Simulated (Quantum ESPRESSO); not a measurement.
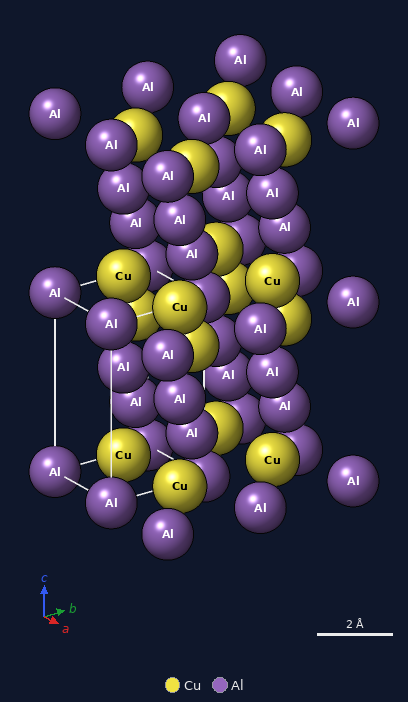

The structure (spheres-only view of the cell of the calculation, repeated 2 × 2 × 2, seen slightly off an axis).

**Run report: Al₃Cu₂, single-point calculation (part 1 of 2)**

The run: single-point calculation of Al₃Cu₂ (5 atoms in the cell). Method and program: Kohn-Sham DFT of a periodic cell, PBE, SSSP 1.3 efficiency PBE, no spin polarisation (Quantum ESPRESSO 7.5).

The structure derives from a Materials Project entry. The volume is scaled by 0.98.

Output:
```
This program is part of the open-source Quantum ESPRESSO suite
     for quantum simulation of materials; please cite
         "P. Giannozzi et al., J. Phys.:Condens. Matter 21 395502 (2009);
         "P. Giannozzi et al., J. Phys.:Condens. Matter 29 465901 (2017);
         "P. Giannozzi et al., J. Chem. Phys. 152 154105 (2020);
          URL
     in publications or presentations arising from this work. More details at

     file Cu.paw.z_11.ld1.psl.v1.0.0-low.upf: wavefunction(s)  4S 3D renormalized
     file Al.pbe-n-kjpaw_psl.1.0.0.UPF: wavefunction(s)  3S 3P renormalized
     Message from routine setup:
     using ibrav=0 with symmetry is DISCOURAGED, use correct ibrav instead

     G-vector sticks info
     --------------------
     sticks:   dense  smooth     PW     G-vecs:    dense   smooth      PW
     Sum        1789     889    253                74643    26397    4187

     Using Slab Decomposition

     bravais-lattice index     =            0
     lattice parameter (alat)  =       7.6808  a.u.
     unit-cell volume          =     478.8027 (a.u.)^3
     number of atoms/cell      =            5
     number of atomic types    =            2
     number of electrons       =        31.00
     number of Kohn-Sham states=           23
     kinetic-energy cutoff     =      55.0000  Ry
     charge density cutoff     =     440.0000  Ry
     scf convergence threshold =      1.0E-09
     mixing beta               =       0.5000
     number of iterations used =            8  plain     mixing
     Exchange-correlation= SLA  PW   PBX  PBC
                           (   1   4   3   4   0   0   0)

     celldm(1)=   7.680769  celldm(2)=   0.000000  celldm(3)=   0.000000
     celldm(4)=   0.000000  celldm(5)=   0.000000  celldm(6)=   0.000000

     crystal axes: (cart. coord. in units of alat)
               a(1) = (   1.000000   0.000000   0.000000 )
               a(2) = (  -0.500000   0.866025   0.000000 )
               a(3) = (   0.000000   0.000000   1.220146 )

     reciprocal axes: (cart. coord. in units 2 pi/alat)
               b(1) = (  1.000000  0.577350 -0.000000 )
               b(2) = (  0.000000  1.154701  0.000000 )
               b(3) = (  0.000000 -0.000000  0.819574 )

     PseudoPot. # 1 for Cu read from file:
     Cu.paw.z_11.ld1.psl.v1.0.0-low.upf
     Pseudo is Projector augmented-wave + core cor, Zval = 11.0
     Generated using &quot;atomic&quot; code by A. Dal Corso  v.6.3MaX
     Shape of augmentation charge: PSQ
     Using radial grid of 1199 points,  6 beta functions with:
                l(1) =   0
                l(2) =   0
                l(3) =   1
                l(4) =   1
                l(5) =   2
                l(6) =   2
     Q(r) pseudized with 0 coefficients

     PseudoPot. # 2 for Al read from file:
     Al.pbe-n-kjpaw_psl.1.0.0.UPF
     Pseudo is Projector augmented-wave + core cor, Zval =  3.0
     Generated using "atomic" code by A. Dal Corso  v.5.1
     Shape of augmentation charge: PSQ
     Using radial grid of 1135 points,  6 beta functions with:
                l(1) =   0
                l(2) =   0
                l(3) =   1
                l(4) =   1
                l(5) =   2
                l(6) =   2
     Q(r) pseudized with 0 coefficients

     atomic species   valence    mass     pseudopotential
     Cu               11.00    63.54600     Cu( 1.00)
     Al                3.00    26.98150     Al( 1.00)

     12 Sym. Ops., with inversion, found

   Cartesian axes

     site n.     atom                  positions (alat units)
         1        Cu     tau(   1) = (   0.5000000   0.2886751   0.1958186  )
         2        Cu     tau(   2) = (  -0.0000000   0.5773503   1.0243274  )
         3        Al     tau(   3) = (   0.5000000   0.2886751   0.7931860  )
         4        Al     tau(   4) = (  -0.0000000   0.5773503   0.4269600  )
         5        Al     tau(   5) = (   0.0000000   0.0000000   0.0000000  )

     number of k points=    50  Fermi-Dirac smearing, width (Ry)=  0.0037
                       cart. coord. in units 2pi/alat
        k(    1) = (   0.0000000   0.0000000   0.0000000), wk =   0.0052083
        k(    2) = (   0.0000000   0.0000000   0.1365957), wk =   0.0104167
        k(    3) = (   0.0000000   0.0000000   0.2731913), wk =   0.0104167
        k(    4) = (   0.0000000   0.0000000  -0.4097870), wk =   0.0052083
        k(    5) = (   0.0000000   0.1443376   0.0000000), wk =   0.0312500
        k(    6) = (   0.0000000   0.1443376   0.1365957), wk =   0.0312500
        k(    7) = (   0.0000000   0.1443376   0.2731913), wk =   0.0312500
        k(    8) = (   0.0000000   0.1443376  -0.4097870), wk =   0.0312500
        k(    9) = (   0.0000000   0.2886751   0.0000000), wk =   0.0312500
        k(   10) = (   0.0000000   0.2886751   0.1365957), wk =   0.0312500
        k(   11) = (   0.0000000   0.2886751   0.2731913), wk =   0.0312500
        k(   12) = (   0.0000000   0.2886751  -0.4097870), wk =   0.0312500
        k(   13) = (   0.0000000   0.4330127   0.0000000), wk =   0.0312500
        k(   14) = (   0.0000000   0.4330127   0.1365957), wk =   0.0312500
        k(   15) = (   0.0000000   0.4330127   0.2731913), wk =   0.0312500
        k(   16) = (   0.0000000   0.4330127  -0.4097870), wk =   0.0312500
        k(   17) = (   0.0000000  -0.5773503   0.0000000), wk =   0.0156250
        k(   18) = (   0.0000000  -0.5773503   0.1365957), wk =   0.0312500
        k(   19) = (   0.0000000  -0.5773503   0.2731913), wk =   0.0312500
        k(   20) = (   0.0000000  -0.5773503  -0.4097870), wk =   0.0156250
        k(   21) = (   0.1250000   0.2165064   0.0000000), wk =   0.0312500
        k(   22) = (   0.1250000   0.2165064   0.1365957), wk =   0.0625000
        k(   23) = (   0.1250000   0.2165064   0.2731913), wk =   0.0625000
        k(   24) = (   0.1250000   0.2165064  -0.4097870), wk =   0.0312500
        k(   25) = (   0.1250000   0.3608439   0.0000000), wk =   0.0625000
        k(   26) = (   0.1250000   0.3608439   0.1365957), wk =   0.0625000
        k(   27) = (   0.1250000   0.3608439   0.2731913), wk =   0.0625000
        k(   28) = (   0.1250000   0.3608439  -0.4097870), wk =   0.0625000
        k(   29) = (   0.1250000   0.5051815   0.0000000), wk =   0.0625000
        k(   30) = (   0.1250000   0.5051815   0.1365957), wk =   0.0625000
        k(   31) = (   0.1250000   0.5051815   0.2731913), wk =   0.0625000
        k(   32) = (   0.1250000   0.5051815  -0.4097870), wk =   0.0625000
        k(   33) = (   0.2500000   0.4330127   0.0000000), wk =   0.0312500
        k(   34) = (   0.2500000   0.4330127   0.1365957), wk =   0.0625000
        k(   35) = (   0.2500000   0.4330127   0.2731913), wk =   0.0625000
        k(   36) = (   0.2500000   0.4330127  -0.4097870), wk =   0.0312500
        k(   37) = (   0.2500000   0.5773503   0.0000000), wk =   0.0312500
        k(   38) = (   0.2500000   0.5773503   0.1365957), wk =   0.0625000
        k(   39) = (   0.2500000   0.5773503   0.2731913), wk =   0.0625000
        k(   40) = (   0.2500000   0.5773503  -0.4097870), wk =   0.0312500
        k(   41) = (   0.0000000   0.1443376  -0.1365957), wk =   0.0312500
        k(   42) = (   0.0000000   0.1443376  -0.2731913), wk =   0.0312500
        k(   43) = (   0.0000000   0.2886751  -0.1365957), wk =   0.0312500
        k(   44) = (   0.0000000   0.2886751  -0.2731913), wk =   0.0312500
        k(   45) = (   0.0000000   0.4330127  -0.1365957), wk =   0.0312500
        k(   46) = (   0.0000000   0.4330127  -0.2731913), wk =   0.0312500
        k(   47) = (  -0.1250000   0.3608439  -0.1365957), wk =   0.0625000
        k(   48) = (  -0.1250000   0.3608439  -0.2731913), wk =   0.0625000
        k(   49) = (  -0.1250000   0.5051815  -0.1365957), wk =   0.0625000
        k(   50) = (  -0.1250000   0.5051815  -0.2731913), wk =   0.0625000

     Dense  grid:    74643 G-vectors     FFT dimensions: (  54,  54,  64)

     Smooth grid:    26397 G-vectors     FFT dimensions: (  40,  40,  45)

     Initial potential from superposition of free atoms

     starting charge      30.9927, renormalised to      31.0000
     Starting wfcs are   30 randomized atomic wfcs

     Self-consistent Calculation

     iteration #  1     ecut=    55.00 Ry     beta= 0.50
     Davidson diagonalization with overlap
     ethr =  1.00E-02,  avg # of iterations =  4.8

     total energy              =    -544.54108868 Ry
     estimated scf accuracy    <       0.42405575 Ry

     iteration #  2     ecut=    55.00 Ry     beta= 0.50
     Davidson diagonalization with overlap
     ethr =  1.37E-03,  avg # of iterations =  2.2

     total energy              =    -544.64024263 Ry
     estimated scf accuracy    <       0.93599385 Ry

     iteration #  3     ecut=    55.00 Ry     beta= 0.50
     Davidson diagonalization with overlap
     ethr =  1.37E-03,  avg # of iterations =  2.1

     total energy              =    -544.75178760 Ry
     estimated scf accuracy    <       0.01242363 Ry

     iteration #  4     ecut=    55.00 Ry     beta= 0.50
     Davidson diagonalization with overlap
     ethr =  4.01E-05,  avg # of iterations =  7.6

     total energy              =    -544.75544505 Ry
     estimated scf accuracy    <       0.00995643 Ry

     iteration #  5     ecut=    55.00 Ry     beta= 0.50
     Davidson diagonalization with overlap
     ethr =  3.21E-05,  avg # of iterations =  1.3

     total energy              =    -544.75605313 Ry
     estimated scf accuracy    <       0.00063528 Ry

     iteration #  6     ecut=    55.00 Ry     beta= 0.50
     Davidson diagonalization with overlap
     ethr =  2.05E-06,  avg # of iterations =  7.1

     total energy              =    -544.75624517 Ry
     estimated scf accuracy    <       0.00044641 Ry

     iteration #  7     ecut=    55.00 Ry     beta= 0.50
     Davidson diagonalization with overlap
     ethr =  1.44E-06,  avg # of iterations =  1.4

     total energy              =    -544.75631994 Ry
     estimated scf accuracy    <       0.00000509 Ry

     iteration #  8     ecut=    55.00 Ry     beta= 0.50
     Davidson diagonalization with overlap
     ethr =  1.64E-08,  avg # of iterations =  3.9

     total energy              =    -544.75632376 Ry
     estimated scf accuracy    <       0.00000238 Ry

     iteration #  9     ecut=    55.00 Ry     beta= 0.50
     Davidson diagonalization with overlap
     ethr =  7.68E-09,  avg # of iterations =  2.3

     total energy              =    -544.75632411 Ry
     estimated scf accuracy    <          8.7E-09 Ry

     iteration # 10     ecut=    55.00 Ry     beta= 0.50
     Davidson diagonalization with overlap
     ethr =  2.80E-11,  avg # of iterations =  4.7

     total energy              =    -544.75632411 Ry
     estimated scf accuracy    <          6.9E-09 Ry

     iteration # 11     ecut=    55.00 Ry     beta= 0.50
     Davidson diagonalization with overlap
     ethr =  2.23E-11,  avg # of iterations =  2.0

     total energy              =    -544.75632411 Ry
     estimated scf accuracy    <       0.00000001 Ry

     iteration # 12     ecut=    55.00 Ry     beta= 0.50
     Davidson diagonalization with overlap
     ethr =  2.23E-11,  avg # of iterations =  2.0

     End of self-consistent calculation

          k = 0.0000 0.0000 0.0000 (  3305 PWs)   bands (ev):

    -1.1758   3.7077   4.2742   4.8270   4.8270   5.1905   5.1905   5.6966
     5.6966   6.0998   6.0998   6.5489   6.6077  10.0805  10.0805  11.6357
    11.6357  12.9315  13.2660  15.6907  15.6907  15.7221  16.1786

          k = 0.0000 0.0000 0.1366 (  3280 PWs)   bands (ev):

    -1.0170   2.8400   4.5607   4.8042   4.8042   5.1759   5.1759   5.7354
     5.7354   5.9919   6.0988   6.0988   8.0609  10.2611  10.2611  11.7231
    11.7231  12.9677  13.3599  14.4755  14.4755  15.3258  15.3878

          k = 0.0000 0.0000 0.2732 (  3286 PWs)   bands (ev):

    -0.5673   1.6319   4.7241   4.7638   4.7638   5.1440   5.1440   5.8254
     5.8254   5.8416   6.0819   6.0819  10.1623  10.7807  10.7807  11.9010
    11.9010  13.0513  13.1985  13.1985  13.5994  14.2045  14.2045

          k = 0.0000 0.0000-0.4098 (  3274 PWs)   bands (ev):

    -0.1305   0.9162   4.7455   4.7455   4.7741   5.1277   5.1277   5.8102
     5.8832   5.8832   6.0590   6.0590  11.4761  11.4761  11.5983  11.5983
    12.0559  12.7520  12.7520  12.7762  13.6630  13.6747  13.7908

          k = 0.0000 0.1443 0.0000 (  3273 PWs)   bands (ev):

    -0.9873   3.8031   4.2552   4.8658   4.8852   5.1507   5.2152   5.6743
     5.6852   6.0039   6.0975   6.6330   6.6678   8.6518   9.3076  11.2641
    12.6214  13.9053  13.9708  14.5194  14.8955  14.9313  15.7238

          k = 0.0000 0.1443 0.1366 (  3294 PWs)   bands (ev):

    -0.8287   2.9808   4.4828   4.8392   4.8615   5.1423   5.2125   5.7085
     5.7342   5.9491   6.0649   6.1115   8.1387   8.8433   9.4386  11.2582
    12.6048  12.8772  13.7084  13.9217  14.8789  15.2261  15.9853

          k = 0.0000 0.1443 0.2732 (  3287 PWs)   bands (ev):

    -0.3797   1.7978   4.6167   4.8016   4.8198   5.1256   5.1777   5.7681
     5.8334   5.8361   6.0317   6.0673   9.2783   9.8946  10.1035  11.0285
    12.0009  12.3006  13.3387  13.5579  14.3248  15.1304  15.3959

          k = 0.0000 0.1443-0.4098 (  3270 PWs)   bands (ev):

     0.0578   1.0873   4.6647   4.7906   4.7987   5.1166   5.1535   5.7676
     5.8654   5.8763   6.0055   6.0433   9.7447  10.1528  10.4994  11.2808
    12.0120  12.3568  12.9300  13.6759  13.8026  14.5108  15.1223

          k = 0.0000 0.2887 0.0000 (  3294 PWs)   bands (ev):

    -0.4283   3.9773   4.0867   4.8470   5.0413   5.1272   5.2774   5.5914
     5.6739   5.9013   6.0880   6.6032   6.9284   7.1417   8.2893  10.6979
    12.0291  12.5894  13.9393  14.1179  15.3896  15.4912  15.6539

          k = 0.0000 0.2887 0.1366 (  3290 PWs)   bands (ev):

    -0.2699   3.3478   4.1637   4.8963   5.0059   5.0832   5.2936   5.6735
     5.7389   5.8773   6.0089   6.0573   7.0379   8.4298   8.4525  10.3364
    11.1376  12.8311  14.1198  14.5038  14.6861  15.9523  16.4107

          k = 0.0000 0.2887 0.2732 (  3292 PWs)   bands (ev):

     0.1774   2.2745   4.3059   4.8128   4.9629   5.0884   5.2565   5.6673
     5.7960   5.8269   5.9541   5.9792   7.3779   8.8550   8.9428  10.7334
    11.3415  11.4952  13.2351  15.2003  15.6446  16.5213  16.7662

          k = 0.0000 0.2887-0.4098 (  3300 PWs)   bands (ev):

     0.6149   1.5905   4.4117   4.7637   4.9461   5.0870   5.2201   5.6095
     5.8019   5.8313   5.9082   6.0159   7.7735   8.3046   9.4622  10.6462
    11.5441  11.7110  13.6256  14.1681  15.5692  16.1759  16.7165

          k = 0.0000 0.4330 0.0000 (  3282 PWs)   bands (ev):

     0.4751   3.1283   4.0771   4.8409   5.1901   5.2018   5.3981   5.6059
     5.6726   5.9002   6.0978   6.1086   7.0699   7.3425   7.5007  10.1029
    10.6494  11.1565  13.4778  14.2158  15.1940  15.3892  16.9931

          k = 0.0000 0.4330 0.1366 (  3303 PWs)   bands (ev):

     0.6341   3.1912   3.8122   4.9428   5.0441   5.1579   5.4034   5.6719
     5.7405   5.8388   5.9806   5.9875   6.2444   7.7210   8.1219   9.7675
    10.7060  12.2811  12.6555  13.9355  15.6840  16.7751  17.1089

          k = 0.0000 0.4330 0.2732 (  3302 PWs)   bands (ev):

     1.0791   2.9375   3.5829   4.7356   4.9119   5.1359   5.3523   5.5742
     5.7062   5.7317   5.9469   5.9548   6.2586   7.4801   8.2696  10.7257
    10.9729  11.3578  13.2082  14.8179  17.1362  17.2900  17.8882

          k = 0.0000 0.4330-0.4098 (  3296 PWs)   bands (ev):
```

Cost: the PBE single point behind this (5 atoms in its input) took 98 s on one thread of Arm Neoverse V2. The command was `OMP_NUM_THREADS=1 pw.x -in pw.in > pw.out`. The host was shared with other jobs.
